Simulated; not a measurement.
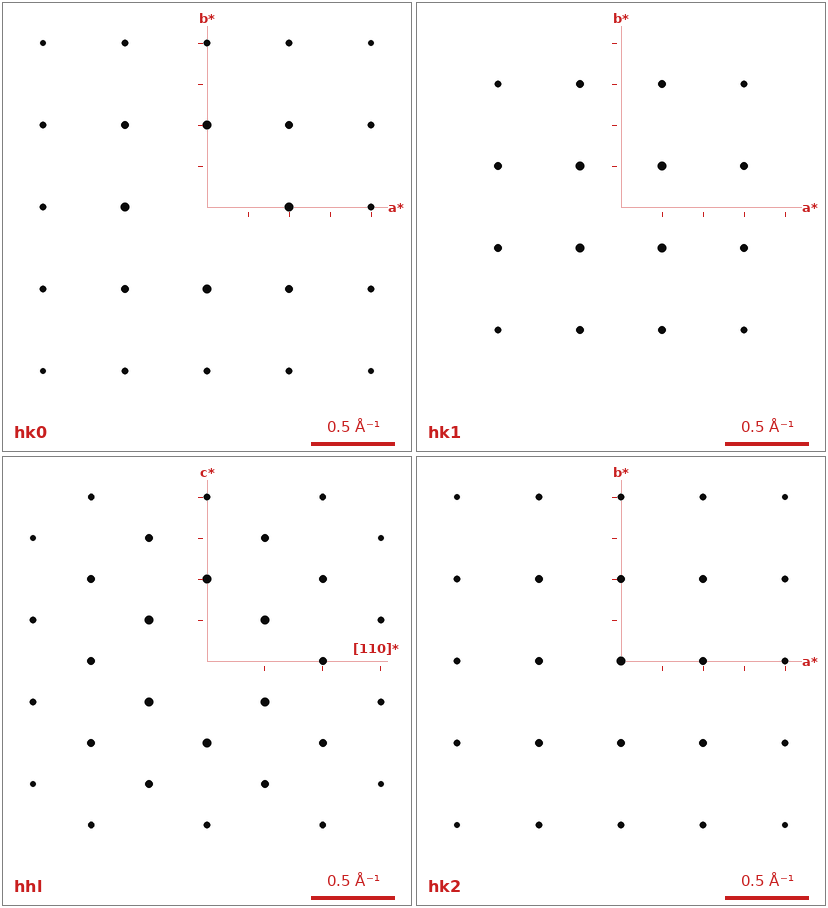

Four undistorted layers of reciprocal space, calculated for a single crystal (X-rays, kinematic |F|², B = 0.5 Å²). Tick marks count the reciprocal lattice steps of the conventional cell along each axis.

### What cell do the layers give?

a* = 0.249, b* = 0.249, c* = 0.249 Å⁻¹; the cell is cubic with a = 4.01 Å.

### List the systematic absences.

Reflections are present only under these conditions. hkl: h + k = 2n, h + l = 2n; hk0: h = 2n, k = 2n; hhl: h + l = 2n; h00: h = 2n. The lattice is face-centred (F).

### Which space groups fit?

The intensities have Laue symmetry m-3m (the hk0 layer shows 4mm, hk1 shows 4mm). With these conditions the candidates are F432 (No. 209), F-43m (No. 216), Fm-3m (No. 225). Diffraction geometry alone does not choose among them; the structure has Fm-3m. The compound is Al. Structure: the end point of a relaxation with DFT, PBEsol, plane waves (420 eV) with PAW, scalar-relativistic.

Timing: a run of the PBEsol relaxation behind this needed 0.58 s (wall time) on 4 threads (processor not recorded). The program was a development build.
